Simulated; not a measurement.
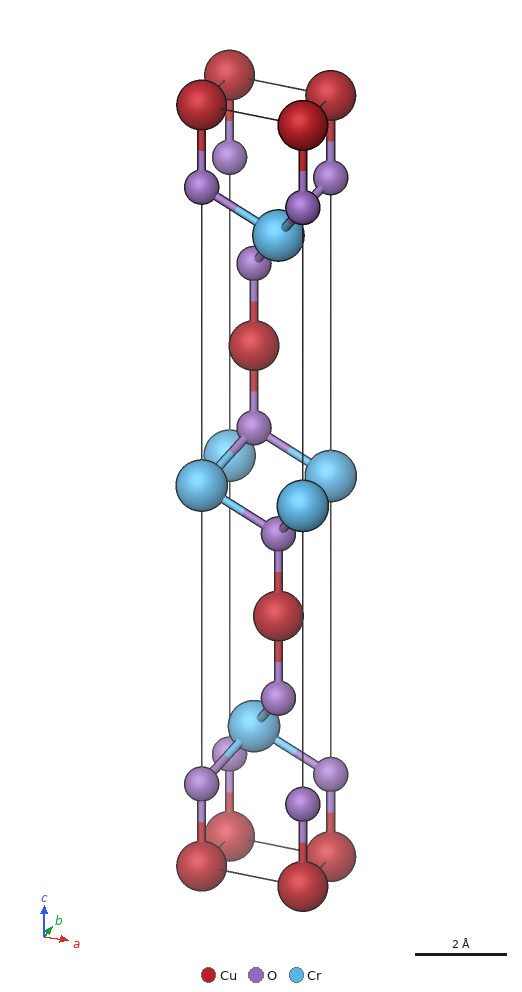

A ball-and-stick rendering, viewed slightly off an axis. The conventional unit cell is drawn as a box.

Formula: CrCuO2. The structure has R-3m (No. 166) symmetry and a rhombohedral (trigonal R) lattice. Prototype: delafossite (3R) type. Content of the cell: 3 Cr, 3 Cu, 6 O (Z = 3). The Cu atoms are each bonded to two O in a linear arrangement at about 1.9 Å. About every O there are three Cr and one Cu in a distorted tetrahedral arrangement (about 2.0 Å to Cr, 1.9 Å to Cu). The coordination shell of Cr holds six O in a distorted octahedral arrangement at about 2.0 Å. Some metal-metal contacts may not be counted. The bonds build a three-dimensional framework.

What is drawn is a structure as deposited in the Crystallography Open Database, scaled to 102.3 % of the listed volume; it hasn't been relaxed. The program was used for an electronic-structure calculation on it.

The run behind this (8 atoms in its input) took 4.7 min of wall time on one thread (processor not recorded). The program was a development build.
